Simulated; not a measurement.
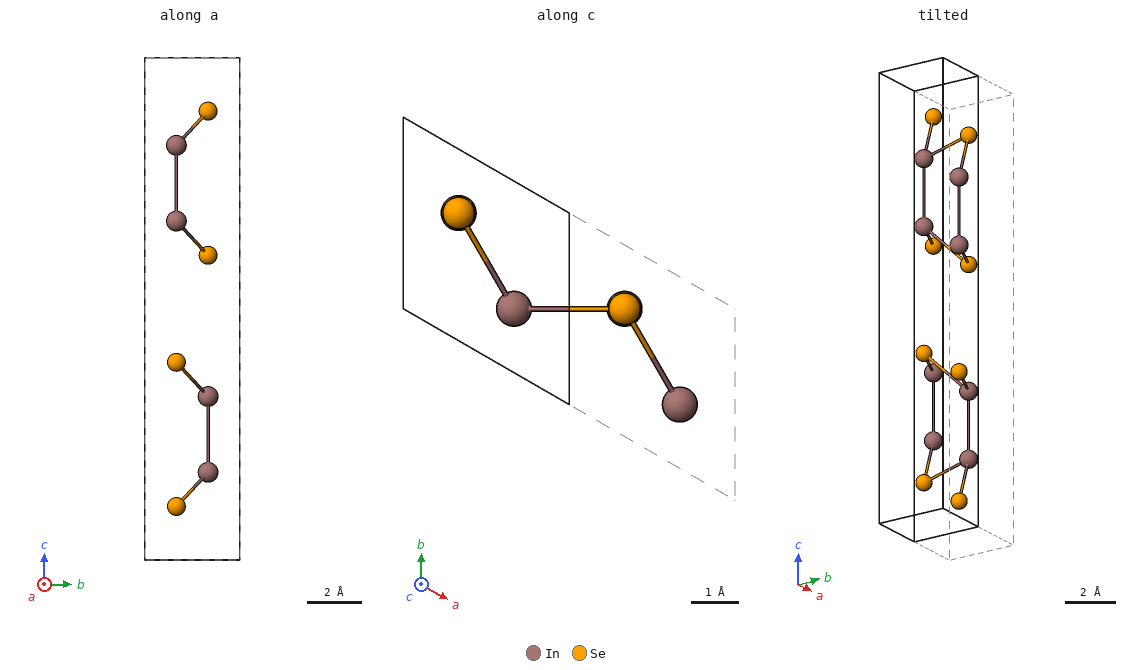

The image is a ball-and-stick drawing of a crystal, viewed along the a axis, along the c axis and slightly off an axis. Shown are 2×1×1 repeats of the conventional unit cell, one of them outlined in solid lines. Cell: a = 4.086 Å, b = 4.086 Å, c = 18.710 Å, α = 90.00°, β = 90.00°, γ = 120.00°.

State composition, symmetry and coordination.

The stoichiometry is InSe. The structure has P6_3/mmc (No. 194) symmetry and a primitive hexagonal lattice. Content of the cell: 4 In, 4 Se (Z = 4). Each In atom has three Se and one In in a distorted tetrahedral arrangement (about 2.7 Å to Se, 2.8 Å to In) around it. Each Se has three In in a trigonal pyramidal arrangement at about 2.7 Å. The contacts within bonding distance build InSe layers parallel to (001).

Source of the structure: a structure as deposited in the Crystallography Open Database. Earlier steps of the study, as a rule a relaxation of our own, may have changed the cell and positions, so they can lie some per cent off the listed ones. The program was used for an electronic-structure calculation on it.

A run of the calculation behind this (8 atoms in its input, 3 SCF iterations) needed 55 s of wall time on one thread of Intel Xeon Platinum 8375C (Ice Lake), with a peak memory of 0.81 GiB. The host was shared, so the time is rough. The program was a development build.
